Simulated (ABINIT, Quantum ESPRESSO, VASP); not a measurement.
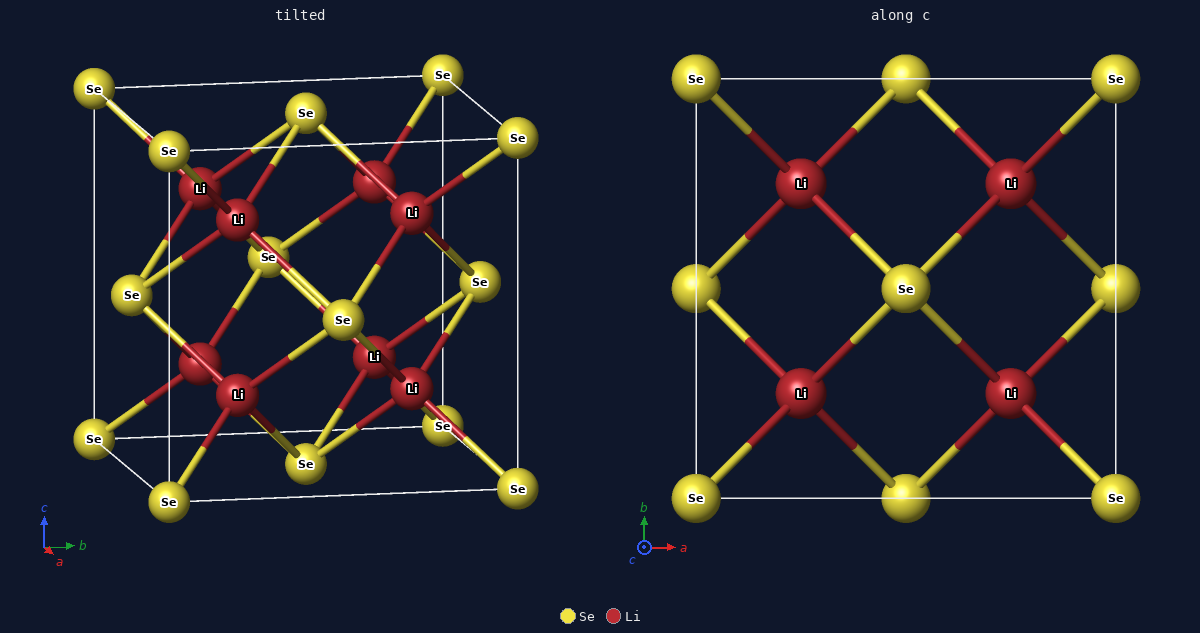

Li₂Se, antifluorite, space group Fm-3m (No. 225), a = 6.005 Å, b = 6.005 Å, c = 6.005 Å, α = 90.00°, β = 90.00°, γ = 90.00° (18.05 Å³/atom). This ball-and-stick model is shown slightly off an axis and along the c axis. The box is the conventional unit cell; atoms on or close to its faces, edges and corners are drawn wherever they repeat. The cell is a structure as deposited in the Crystallography Open Database.

The cell was scaled uniformly, at fixed shape and fractional positions, in three programs or potential sets. Alike in all runs: functional PBE; k mesh 8 × 8 × 8 on the run's cell of 3 atoms; occupations fermi-dirac, width 0.05 eV; no spin polarisation; no spin-orbit coupling.

Energies from VASP (PBE potentials, release 64 Se, Li_sv):

```tsv
volume (Å³/atom)	E − E(lowest point) (meV/atom)
16.962	8.15
17.323	3.62
17.684	0.97
18.045	0.00
18.406	0.56
18.767	2.53
19.128	5.74
```

Fit a third-order Birch-Murnaghan equation of state to these points.

V0 = 18.09 Å³/atom (a0 = 6.010 Å), B0 = 33.7 GPa and B0′ = 3.9. V0 lies 0.2 % above the volume of the cell as given.

The same fit in all programs:

| program | V0 (Å³/atom) | a0 (Å) | B0 (GPa) | B0′ |
| --- | --- | --- | --- | --- |
| VASP (PBE potentials, release 64 Se, Li_sv) | 18.09 | 6.010 | 33.7 | 3.9 |
| Quantum ESPRESSO (SSSP 1.3 efficiency) | ? | ? | ? | ? |
| ABINIT (JTH PAW PBE v2.0) | 18.12 | 6.013 | 33.4 | 4.1 |

What does Quantum ESPRESSO (SSSP 1.3 efficiency) give?

V0 = 18.08 Å³/atom, a0 = 6.008 Å, B0 = 33.7 GPa and B0′ = 3.9. The other rows span 18.09 to 18.12 Å³/atom and 33.4 to 33.7 GPa.

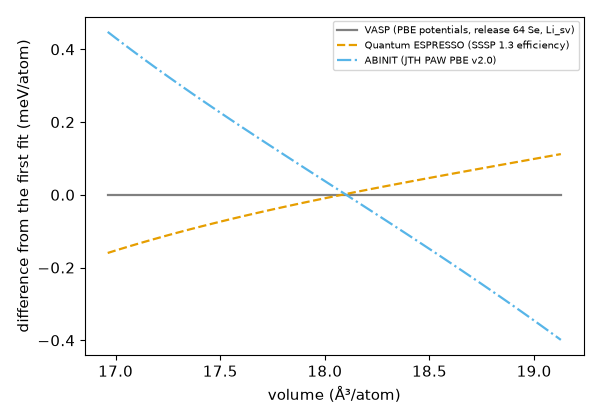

Each fitted curve, counted from its own minimum, less that of VASP (PBE potentials, release 64 Se, Li_sv). With one functional throughout, the spread comes from potentials, basis sets and numerical settings; B0′ is uncertain by a few tenths over so narrow a range.

Wall-clock times with 3 atoms in the input: PBE equation of state in Quantum ESPRESSO, 2.3 min on one thread of AMD EPYC 9R45 (Zen 5). The hosts were shared with other jobs, which can slow a run. The version of Quantum ESPRESSO was 7.5.
